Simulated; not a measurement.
The structure in question:

```yaml
crystal:
  lattice:
    - [3.14811, 0.00000, 0.00000]
    - [0.00000, 3.14811, 0.00000]
    - [0.00000, 0.00000, 3.14811]
  atoms:
    - { symbol: Mn, position: [0.50000, 0.50000, 0.50000] }
    - { symbol: Au, position: [0.00000, 0.00000, 0.00000] }
```

> Before looking at a picture, describe the arrangement of atoms.

The structure is one of MnAu. Space group: Pm-3m (No. 221). Lattice: primitive cubic. It belongs to the family called caesium chloride (CsCl, B2) type. Cell content: 1 Mn, 1 Au, that is 1 formula unit. Mn is coordinated by eight Au in a cubic arrangement at 2.73 Å. Au is surrounded by eight Mn in a cubic arrangement at 2.73 Å. The bonds build a three-dimensional framework.

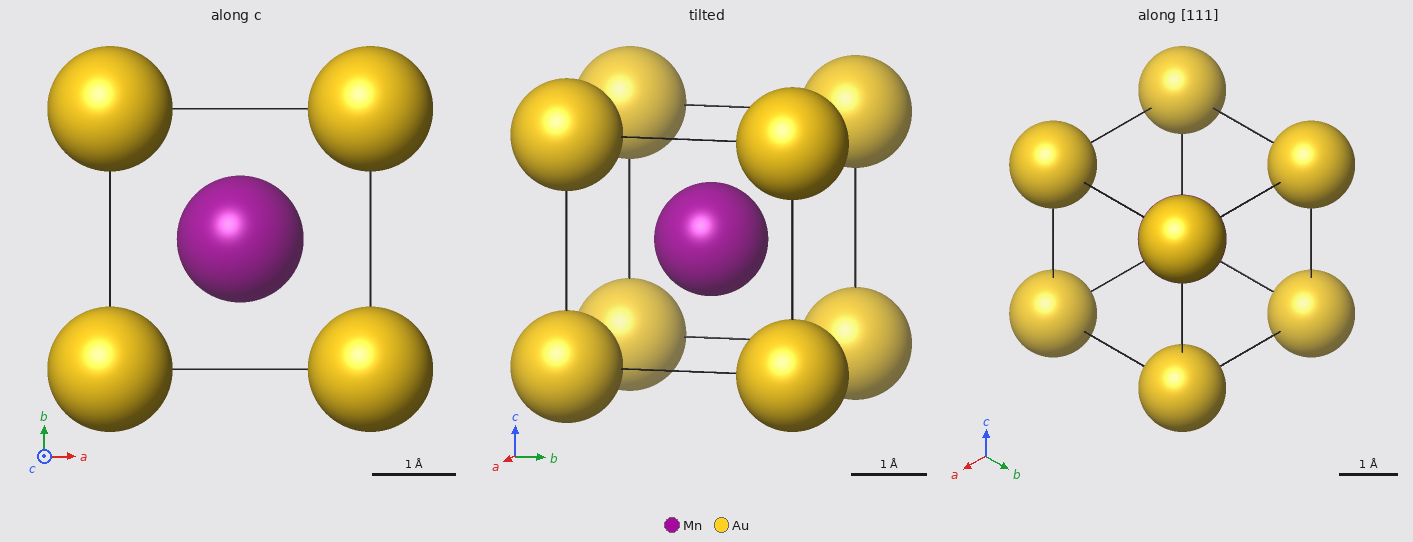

Spheres-only drawing of the structure, looking along the c axis, slightly off an axis and along [111]. The wireframe shows the conventional unit cell.

The model was built from a structure listed in the Materials Project. It was relaxed with the program, DFT PBEsol, scalar-relativistic, plane waves, PAW under a constraint or pressure on the cell, so some stress remains.

The run behind this (2 atoms in its input) needed 37 s on one thread (processor not recorded). The program was a development build.
